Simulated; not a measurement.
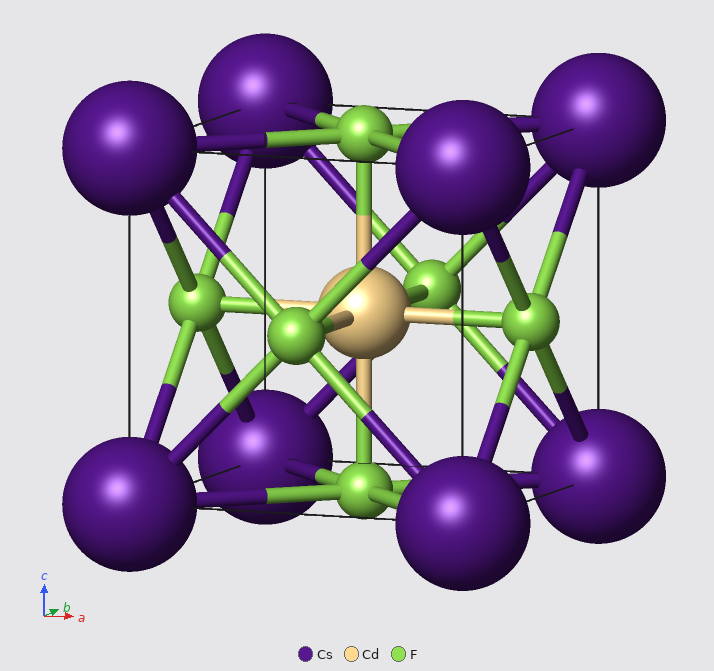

Structure drawing (ball-and-stick), viewed slightly off an axis. The lines enclose the conventional unit cell; boundary atoms appear with their images.

CsCdF3, cubic perovskite, space group Pm-3m (No. 221), a = 4.553 Å, b = 4.553 Å, c = 4.553 Å, α = 90.00°, β = 90.00°, γ = 90.00°. The starting point was a structure listed in the Materials Project. Earlier steps of the study may have refined or changed the cell and positions. It was run through an electronic-structure code as a DFT input.

This one geometry was computed with an electronic-structure code (DFT, plane waves, PAW) at four levels of theory: r2SCAN, PBE, PBE with spin-orbit coupling and PBEsol.

Question: Which level gives the highest pressure at this volume, and what does that say about its equilibrium volume?

Answer: Highest: PBE (0.0 GPa) and PBE with spin-orbit coupling (0.0 GPa), which points to the largest equilibrium volume. Lowest, with the smallest volume: r2SCAN (-2.9 GPa) and PBEsol (-3.3 GPa). Levels within 0.5 GPa of each other can't be told apart.

Question: How does the band gap change with the level of theory?

Answer: PBEsol: a gap of 3.11 eV, indirect; PBE with spin-orbit coupling: a gap of 3.27 eV, indirect; PBE: a gap of 3.28 eV, indirect; r2SCAN: a gap of 4.03 eV, indirect.

Question: Collect the results in a table.

Answer:
| level | cutoff (eV) | k-mesh of the run's cell | gap (eV) | pressure (GPa) |
| --- | --- | --- | --- | --- |
| r2SCAN | 500 | 6×6×6 | 4.03 | -2.9 |
| PBE | 420 | 6×6×6 | 3.28 | 0.0 |
| PBE with spin-orbit coupling | 420 | 6×6×6 | 3.27 | 0.0 |
| PBEsol | 420 | 6×6×6 | 3.11 | -3.3 |

Gaps are taken on the k-mesh or band path of each run.

Wall times with 5 atoms in the input: PBEsol single point, 18 s on 2 threads; r2SCAN single point, 27 s on 2 threads; PBE single point with spin-orbit coupling, 39 s on 2 threads; PBE single point, 56 s on one thread. They ran on Arm Neoverse V2 or Intel Xeon Platinum 8488C (Sapphire Rapids). The times give a sense of scale, and aren't a controlled comparison. The hosts were shared, and the program was a development build.
